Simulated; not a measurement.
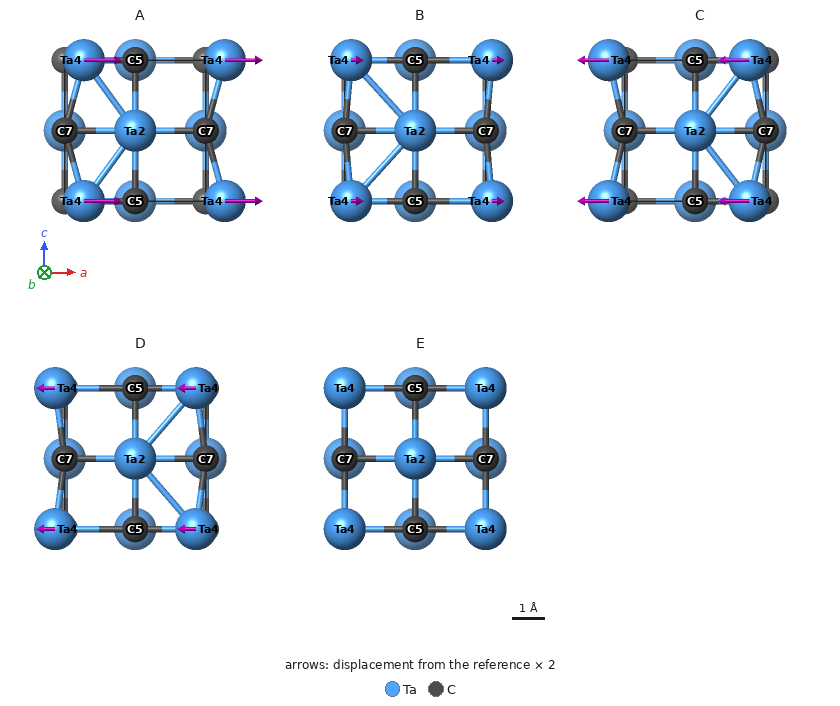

A scan of crystalline Ta4C3 (Pm-3m): a Ta atom (one in each cell of 7 atoms) is moved towards the nearest copy of atom 5 (C) at 2.212 Å, all else fixed. The picture is a ball-and-stick view of the cell of the calculation, seen along the b axis. Purple arrows: displacements from the reference.

Theory: DFT r2SCAN, scalar-relativistic, plane waves, PAW. Set-up: plane-wave cutoff 500 eV; k-point mesh 10 × 10 × 10; occupations gaussian; smearing width 0.15 eV; no spin polarisation. Energies (free energies at the smearing named) are counted from the relaxed crystal.

Question: Order these geometries by energy, lowest first.

Answer: Lowest first: E (the displacement 0.00 Å, 0.00 eV/cell), B (the displacement −0.20 Å, 0.34 eV/cell), D (the displacement 0.30 Å, 0.85 eV/cell), C (the displacement 0.50 Å, 3.04 eV/cell), A (the displacement −0.60 Å, 5.06 eV/cell). Over the whole scan: the lowest computed point lies at the displacement 0.00 Å (0.00 eV/cell). The end points stand at 5.06 eV/cell (−0.60 Å) and 5.06 eV/cell (0.60 Å). A fit over the points gives a curvature at zero of about 17 eV/Å². The well is symmetric. At the highest point the shortest interatomic distance is 1.61 Å, against 2.21 Å in the reference. The distortion takes the space group from Pm-3m to P4mm.

Cost: 7 of the runs behind this (r2SCAN single point; inputs of 7 atoms) needed 7.9 to 32 s of wall time each (median 27 s), on 2 threads of virtual AMD Turin (Zen 5). Launch command: `dft run input.yaml --threads 2 --pin off --max-ram 5120MiB --backend cpu --events-out ev --progress --plain --runs-dir out`. The hosts were shared with other jobs. The program was a development build.
